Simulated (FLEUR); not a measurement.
**Energy of Ge₂Mo along an even scaling of the cell**

System: Ge₂Mo (I4/mmm, 3 atoms in the cell).
Method: Kohn-Sham DFT of a periodic cell, LDA, all-electron, no spin polarisation (FLEUR MaX-R8.1 (later development tree)).

The 5 runs differ only in the geometry, by an even scaling of the cell at fixed fractional positions. The structure derives from a Materials Project entry.

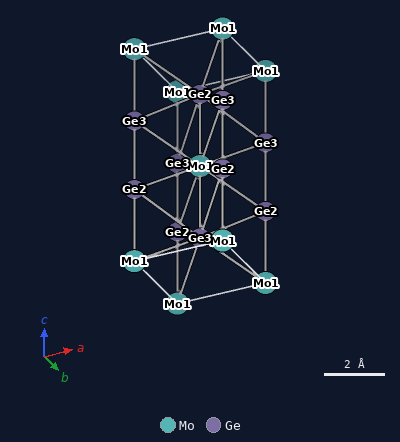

Figure 1. The structure of run 3 (ball-and-stick view of the cell 2 times as large as that of the calculation, set on its symmetry axes, seen at an oblique angle; atoms are numbered from 1 in the order of the input). An atom can appear more than once, as a periodic image.

## Input of run 3
```
<?xml version="1.0" encoding="UTF-8" standalone="no"?>
<fleurInput fleurInputVersion="0.39">
   <comment>
      Ge2Mo                                                                                               
   </comment>
   <calculationSetup>
      <cutoffs Kmax="4.36" Gmax="13.5" GmaxXC="13.5" numbands="0"/>
      <scfLoop itmax="60" minDistance="0.00001" maxIterBroyd="15" imix="Anderson" alpha="0.05" precondParam="0.0" spinf="2.0" sdNocoIR="T"/>
      <coreElectrons ctail="T" frcor="F" kcrel="0" coretail_lmax="0"/>
      <xcFunctional name="vwn" relativisticCorrections="F"/>
      <magnetism jspins="1"/>
      <soc l_soc="F" theta="0.0" phi="0.0" spav="F"/>
      <expertModes spex="0" secvar="F"/>
      <geometryOptimization l_f="F" forcealpha="1.0" forcemix="BFGS" epsdisp="0.00001" epsforce="0.00001"/>
      <ldaU l_linMix="F" mixParam="0.05" spinf="1.0"/>
   </calculationSetup>
   <cell>
      <bzIntegration valenceElectrons="58.0" mode="hist" fermiSmearingEnergy="0.00183747">
         <kPointListSelection listName="default-1"/>
         <!-- k-points included here -->
         <xi:include xmlns:xi="http://www.w3.org/2001/XInclude" href="kpts.xml"> </xi:include>
      </bzIntegration>
      <!-- symmetry operations included here -->
      <xi:include xmlns:xi="http://www.w3.org/2001/XInclude" href="sym.xml"> </xi:include>
      <bulkLattice scale="1.0000000000">
         <bravaisMatrix>
            <row-1>   -3.1371276581327736     3.1371276581327736     7.7350074413814403</row-1>
            <row-2>    3.1371276581327736    -3.1371276581327736     7.7350074413814403</row-2>
            <row-3>    3.1371276581327736     3.1371276581327736    -7.7350074413814403</row-3>
         </bravaisMatrix>
      </bulkLattice>
   </cell>
   <atomSpecies>
      <species name="Molybdenum (Mo)" element="Mo" atomicNumber="42">
         <mtSphere radius="2.33" gridPoints="793" logIncrement="0.016"/>
         <atomicCutoffs lmax="10" lnonsphr="10"/>
         <electronConfig flipSpins="F">
            <coreConfig>(1s1/2) (2s1/2) (2p1/2) (2p3/2) (3s1/2) (3p1/2) (3p3/2) (3d3/2) (3d5/2)</coreConfig>
            <valenceConfig>(4s1/2) (4p1/2) (4p3/2) (5s1/2) (4d3/2) (4d5/2)</valenceConfig>
            <stateOccupation state="(5s1/2)" spinUp="0.500000" spinDown="0.500000"/>
            <stateOccupation state="(4d3/2)" spinUp="1.000000" spinDown="1.000000"/>
            <stateOccupation state="(4d5/2)" spinUp="1.500000" spinDown="1.500000"/>
         </electronConfig>
         <energyParameters s="5" p="5" d="4" f="4"/>
         <lo type="SCLO" l="0" n="4" eDeriv="0"/>
         <lo type="SCLO" l="1" n="4" eDeriv="0"/>
         <lo type="SCLO" l="1" n="4" eDeriv="1"/>
         <lo type="SCLO" l="2" n="4" eDeriv="2"/>
         <lo type="SCLO" l="3" n="4" eDeriv="2"/>
      </species>
      <species name="Germanium (Ge)" element="Ge" atomicNumber="32">
         <mtSphere radius="2.25" gridPoints="767" logIncrement="0.016"/>
         <atomicCutoffs lmax="9" lnonsphr="9"/>
         <electronConfig flipSpins="F">
            <coreConfig>(1s1/2) (2s1/2) (2p1/2) (2p3/2)</coreConfig>
            <valenceConfig>(3s1/2) (3p1/2) (3p3/2) (4s1/2) (3d3/2) (3d5/2) (4p1/2) (4p3/2)</valenceConfig>
            <stateOccupation state="(4p1/2)" spinUp="0.333333" spinDown="0.333333"/>
            <stateOccupation state="(4p3/2)" spinUp="0.666667" spinDown="0.666667"/>
         </electronConfig>
         <energyParameters s="4" p="4" d="3" f="4"/>
         <lo type="SCLO" l="0" n="3" eDeriv="0"/>
         <lo type="SCLO" l="1" n="3" eDeriv="0"/>
         <lo type="SCLO" l="1" n="3" eDeriv="1"/>
         <lo type="HELO" l="2" n="4" eDeriv="0"/>
         <lo type="HELO" l="2" n="4" eDeriv="1"/>
         <lo type="SCLO" l="3" n="4" eDeriv="2"/>
      </species>
   </atomSpecies>
   <atomGroups>
      <atomGroup species="Molybdenum (Mo)">
         <relPos label="                   1">.0000000000 .0000000000 .0000000000</relPos>
         <force calculate="T" relaxXYZ="TTT"/>
      </atomGroup>
      <atomGroup species="Germanium (Ge)">
         <relPos label="                   2">.3383257100 .3383257100 .0000000000</relPos>
         <relPos label="                   3">-.3383257100 -.3383257100 .0000000000</relPos>
         <force calculate="T" relaxXYZ="TTT"/>
      </atomGroup>
   </atomGroups>
   <output dos="F" band="F" slice="F">
      <checks vchk="F" cdinf="F"/>
      <bandDOS minEnergy="-.5*Htr" maxEnergy="0.5*Htr" sigma="0.015" storeEVData="T"/>
      <vacuumDOS vacdos="F" integ="F" star="F" nstars="0" locx1="0.0" locy1="0.0" locx2="0.0" locy2="0.0" nstm="0" tworkf="0.0"/>
      <unfoldingBand unfoldBand="F" supercellX="1" supercellY="1" supercellZ="1"/>
      <plotting iplot="0" polar="F">
         <plot TwoD="T" vec1="  1.0  0.0  0.0" vec2="  0.0  1.0  0.0" vec3="  0.0  0.0  1.0" zero="  0.0  0.0  0.0" file="plot"/>
      </plotting>
      <chargeDensitySlicing numkpt="0" minEigenval="0.0" maxEigenval="0.0" nnne="0" pallst="F"/>
      <specialOutput eonly="F"/>
      <moessbauerParams electricFieldGradient="T" isomerShift="T" coreHyperfine="T" valenceHyperfine="T"/>
      <magneticCircularDichroism mcd="F" energyLo="-10.0" energyUp="0.0"/>
   </output>
  <!-- We include the file relax.xml here to enable relaxations (see documentation) -->
  <xi:include xmlns:xi="http://www.w3.org/2001/XInclude" href="relax.xml"> <xi:fallback/> </xi:include>
</fleurInput>
```

Command:
```bash
inpgen -f crystal.txt -profile fastHighL; fleur_MPI
```

Run 4 has the same physical settings and fractional positions; its lattice vectors (Å) are:
```
  -1.681942    1.681942    4.147054
   1.681942   -1.681942    4.147054
   1.681942    1.681942   -4.147054
```

## Results, with one run withheld

| run | volume per atom (Å³) | free energy per atom, from the lowest run given (meV) |
| --- | --- | --- |
| 1 | 14.138 | 6.76 |
| 2 | 14.439 | 0.00 |
| 3 | 15.041 | 8.93 |
| 4 | 15.642 | ? |
| 5 | 15.943 | 66.80 |

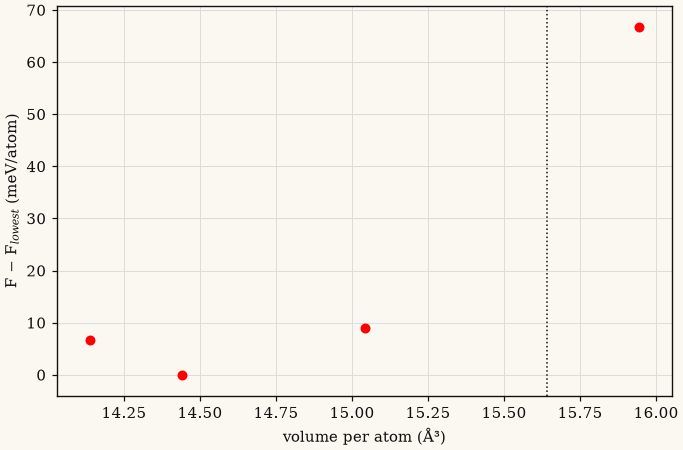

Figure 2. Free energy per atom of the runs given; the dotted line marks run 4.

Fit the runs given and predict run 4.

A quadratic polynomial in V^(−2/3) (the Birch–Murnaghan form), fitted to the 4 runs given, misses them by at most 0.10 meV per atom. With x = V^(−2/3) − 0.16541 Å⁻², it reads F = 3.5134 − 3256.5 x + 6.8041e+05 x² (meV per atom). At run 4 it gives 42.29 meV per atom, and the run itself gives 42.47. The fit has its minimum at 14.548 Å³ per atom, where V d²F/dV² gives 188 GPa. Cell shape and fractional positions are held, so this is the stiffness under even scaling; the relaxed bulk modulus wasn't computed.

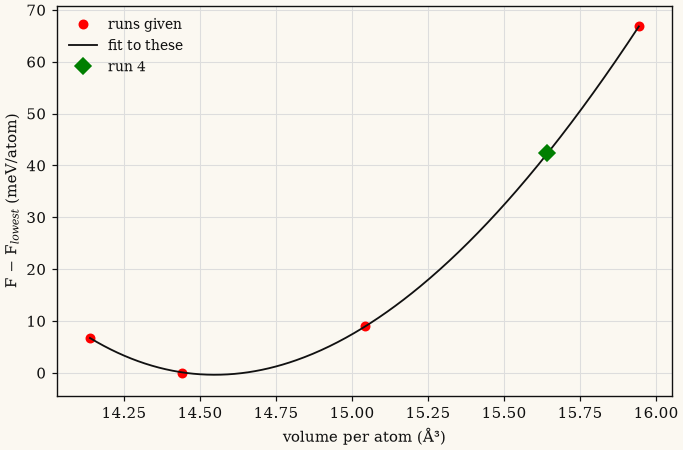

Figure 3. The fit and the withheld run.

## Output (run 4)
```
Welcome to FLEUR        (www.flapw.de)
      MaX-Release 8.1          (www.max-centre.eu)

 ========== k-point set info ==========
 Selected k-point list: default-1
 k-point list type: mesh
 11 x 11 x 11
 Number of k points: 126

 ------------Calculation Setup---------------------------
 Number of MPI-tasks      :            1
 Number of PE/node        :            1
 Number of OMP-threads    :            1
 Most efficient MPI parallelization for:
           1           2           3           6           7           9          14          18          21          42          63         126
 Additional eigenvalue parallelization possible
 Number of basis functions:          580
 Approximate size of matrices (H+S) per k-point:         0.005 GB
 --------------------------------------------------------

 Iteration:     1   Distance:      11.78781914 me/bohr^3

 Iteration:     2   Distance:       9.92617681 me/bohr^3

 Iteration:     3   Distance:       5.09843097 me/bohr^3

 Iteration:     4   Distance:       4.02434458 me/bohr^3

 Iteration:     5   Distance:       2.43474695 me/bohr^3

 Iteration:     6   Distance:       0.42110299 me/bohr^3

 Iteration:     7   Distance:       0.48187664 me/bohr^3

 Iteration:     8   Distance:       0.11654549 me/bohr^3

 Iteration:     9   Distance:       0.07596821 me/bohr^3

 Iteration:    10   Distance:       0.02092614 me/bohr^3

 Iteration:    11   Distance:       0.00698889 me/bohr^3

 Iteration:    12   Distance:       0.00567349 me/bohr^3

 Iteration:    13   Distance:       0.00041212 me/bohr^3

 Iteration:    14   Distance:       0.00033277 me/bohr^3

 Iteration:    15   Distance:       0.00008598 me/bohr^3

 Iteration:    16   Distance:       0.00007968 me/bohr^3

 Iteration:    17   Distance:       0.00001323 me/bohr^3

 Iteration:    18   Distance:       0.00000782 me/bohr^3

 ********************************************************************
 Run finished successfully
 Stop message:
   all done
 ********************************************************************
```

Timing: 5 timed runs behind this (LDA equation of state; inputs of 3 atoms) took 8.6 to 11 min of wall time each (median 9.8 min), on one thread of Intel Xeon at 2.5 GHz (Skylake/Cascade Lake). The hosts were shared with other jobs, which can slow a run.
